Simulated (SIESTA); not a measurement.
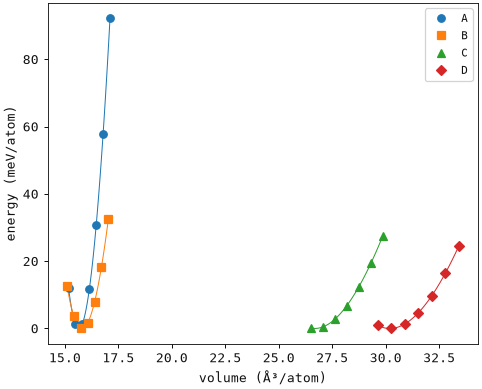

Plotted: energy against volume, with one curve for each compound, for NbRu, TiAl, TlBr and TlCl (all in space group Pm-3m (No. 221)). The labels are replaced by letters.

Computed with SIESTA 5.4.2: DFT in numerical atomic orbitals with pseudopotentials, no spin polarisation; energies at scaled volumes of the given cell, shape and fractions fixed, counted from the fit's minimum, third-order Birch-Murnaghan fit. Level: PBEsol.

- occupations: Fermi–Dirac
- smearing width: 0.05 eV
- potentials: PseudoDojo 0.4 standard, converted to PSML, two zetas on semicore shells

> Which letter stands for which compound?

A: NbRu; B: TiAl; C: TlCl; D: TlBr.

Limits of the calculation: mulliken charges of long orbitals; spin-orbit coupling left out, heavy elements (TlCl, TlBr).

Time and hardware: 4 timed runs behind this (PBEsol equation of state; inputs of 2 atoms) took 3.4 to 15 min of wall time each, on one thread of Arm Neoverse V1 or Arm Neoverse V2. The hosts were shared with other jobs, which can slow a run.
